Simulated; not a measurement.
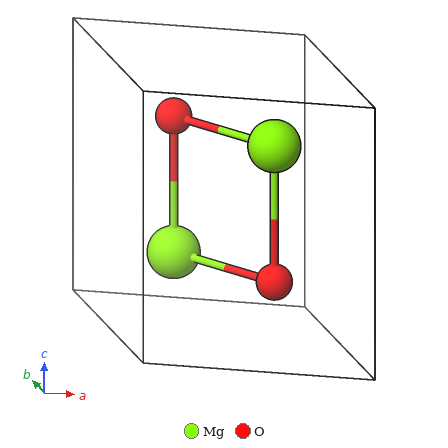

System: MgO, space group P6_3/mmc (No. 194). The picture shows the conventional cell.

Input file:
```
crystal:
  lattice:
    - [3.3616394071, 0.0, 0.0]
    - [-1.6808197036, 2.911265125, 0.0]
    - [0.0, 0.0, 4.062782545]
  atoms:
    - { symbol: Mg, position: [0.6666666667, 0.3333333333, 0.75] }
    - { symbol: Mg, position: [0.3333333333, 0.6666666667, 0.25] }
    - { symbol: O, position: [0.6666666667, 0.3333333333, 0.25] }
    - { symbol: O, position: [0.3333333333, 0.6666666667, 0.75] }
basis:
  ecutwfc: 420
kpoints:
  mp_grid: { grid: [12, 12, 6] }
hamiltonian:
  xc: pbe
scf:
  occupations: { method: fixed }
output:
  eigenvalues: true
phonons:
  method: dfpt
  dielectric: true
  rigid_motions: translations
  eigenvectors: true
```

Command:
```bash
dft run input.yaml --threads 1 --pin off --max-ram 3072MiB --backend cpu --events-out ev --progress --plain --runs-dir out
```

Calculation: optical phonons of an insulator on the approach to the zone centre along x, y and z with the field of polar modes, imaginary frequencies are negative, field response on a mesh refined by the program; plane waves with PAW datasets. Level: PBE, no spin polarisation.

| setting | value |
| --- | --- |
| wave cutoff | 420 eV |
| k mesh | 12×12×6 |
| occupations | fixed |
| pressure | 22 GPa |

Describe the result: the polar optical modes, transverse and longitudinal, for each direction of approach to the zone centre.

Along x the polar lines lie at 462.8, 597.8, 789.6 cm⁻¹; along y the polar lines lie at 462.8, 597.8, 789.6 cm⁻¹; along z the polar lines lie at 597.8, 745.3 cm⁻¹ (lines above 2 % of the strongest).

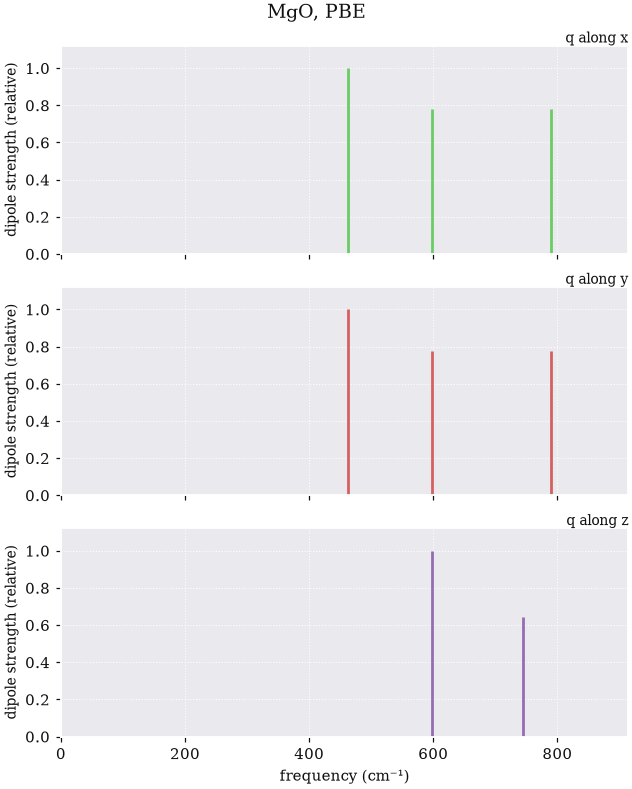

Each panel is scaled to its strongest line.

Time and hardware: the PBE phonon run behind this took 2.2 min of wall time on one thread of Intel Xeon Platinum 8488C (Sapphire Rapids), with a peak memory of 1.2 GiB. The host was shared with other jobs. The program was a development build.
